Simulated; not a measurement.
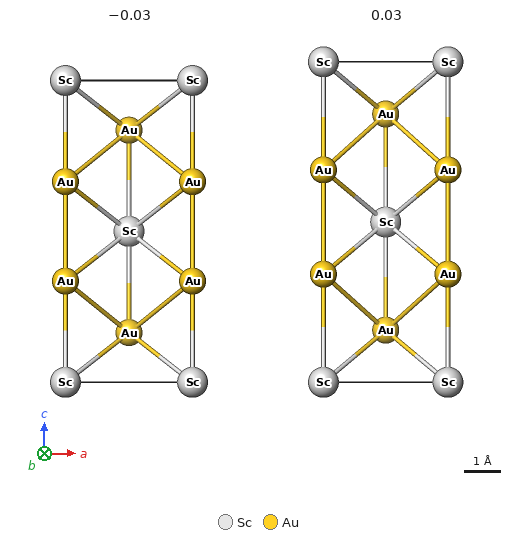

Solid ScAu2 (set up in I4/mmm), under uniaxial strain along c (a, b and atoms relaxed), with energies (extrapolated to zero smearing) counted from the relaxed crystal, which is the row at zero. The picture shows the first and the last member. Style: ball-and-stick. Shown: the cell of the calculation, along the b axis.

Computed with an electronic-structure code: DFT PBEsol, scalar-relativistic, plane waves, PAW. (plane-wave cutoff 420 eV; k-point mesh 10 × 10 × 4; occupations gaussian; smearing width 0.1 eV; no spin polarisation; force threshold 0.008 eV/Å)

```csv
strain,energy (meV/atom),a (Å),c (Å)
−0.03,10.18,3.548,8.421
−0.02,4.18,3.536,8.508
−0.01,?,?,?
0.0,0.00,3.511,8.682
0.01,1.16,3.499,8.769
0.02,4.13,3.487,8.856
0.03,8.64,3.475,8.942
```

Estimate the missing row from the others, and compare with the calculation.

A parabola through three neighbouring rows (−0.03, −0.02, 0.0) gives, with Lagrange weights, (−0.3333)(10.18) + (1.0000)(4.18) + (0.3333)(0.00) = 0.79 meV/atom. The calculation gives 0.91 meV/atom (a = 3.523 Å, c = 8.595 Å). The estimate is 0.12 meV/atom too low. From the first member to the last: Au–Sc 2.823 → 3.016 Å, Au–Au 2.775 → 2.911 Å, Au–Au 2.891 → 2.910 Å.

The whole series:

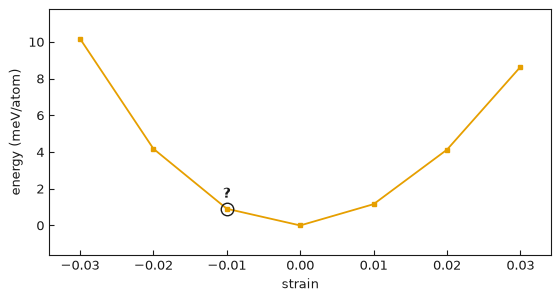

Wall times with 6 atoms in the input, where recorded: PBEsol single point, 19 s; PBEsol cell relaxation (6 runs), 26 to 32 s each. They ran on one thread (processor not recorded). The times give a sense of scale, and aren't a controlled comparison. The program was a development build.
